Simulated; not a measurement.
Input file:

```
crystal:
  lattice:
    - [3.3121157418, 0.0, 0.0]
    - [-1.6560578709, 2.8683763727, 0.0]
    - [0.0, 0.0, 4.187563]
  atoms:
    - { symbol: Al, position: [0.6666666667, 0.3333333333, 0.25] }
    - { symbol: Al, position: [0.3333333333, 0.6666666667, 0.75] }
    - { symbol: "N", position: [0.6666666667, 0.3333333333, 0.75] }
    - { symbol: "N", position: [0.3333333333, 0.6666666667, 0.25] }
hamiltonian:
  xc: hse06
  pseudopotentials: { kind: paw }
kpoints:
  mp_grid: { grid: [6, 6, 4] }
  band_path:
    path:
      - [[0.0, 0.0, 0.0], [0.5, 0.0, 0.0], [0.3333333333, 0.3333333333, 0.0], [0.0, 0.0, 0.0], [0.0, 0.0, 0.5], [0.5, 0.0, 0.5], [0.3333333333, 0.3333333333, 0.5], [0.0, 0.0, 0.5]]
      - [[0.5, 0.0, 0.5], [0.5, 0.0, 0.0]]
      - [[0.3333333333, 0.3333333333, 0.0], [0.3333333333, 0.3333333333, 0.5]]
    npoints: 4
scf:
  occupations: { method: fermi_dirac, width: 0.05 }
  n_extra_bands: 10
output:
  forces: true
  stress: true
  eigenvalues: true
  fatbands: false
  write_density: true
  write_potential: true
  elf: true
  volumetric_format: npy
```

Below, planes, directions and counts refer to the conventional cell (a = 3.31 Å, b = 3.31 Å, c = 4.19 Å, α = 90.00°, β = 90.00°, γ = 120.00°).

Space group P6₃/mmc; a cell that goes back to a database of computed crystals (as listed there, or changed since), not necessarily the ambient phase; computed pressure about −6 GPa in this cell.

Theory: Kohn-Sham DFT of a periodic cell, HSE06, built-in PAW.

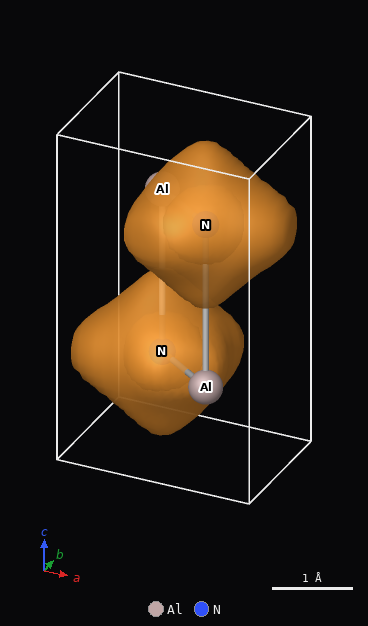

AlN. Isosurface of the electron localisation function at 0.75 (orange), seen slightly off an axis. Only the valence region is drawn (cores and ρ < 0.01 e/Å³ removed). Sticks mark near contacts.

In a PAW calculation such maps are meaningful between the atoms, not at the nuclei.

> Describe the localisation domains.

The surface consists of two regions on N in which the atom's valence shell and bonds are merged, counted in one cell of 4 atoms. Any copies at cell faces, edges or corners count once.

Values along some short contacts:
Al–N (1.91 Å): the ELF peaks at about 0.90 in the valence shell of N, 0.8 Å from its nucleus, and is about 0.85 at the midpoint. Al–N (2.09 Å): the ELF peaks at about 0.85 in the valence shell of N, 0.8 Å from its nucleus, and is about 0.75 at the midpoint.

Time and hardware: the HSE06 band structure behind this (4 atoms in its input) took 48 s of wall time on one NVIDIA H100 GPU, with 2 threads of AMD EPYC 7R13 (Zen 3). The host was shared, and the program was a development build.
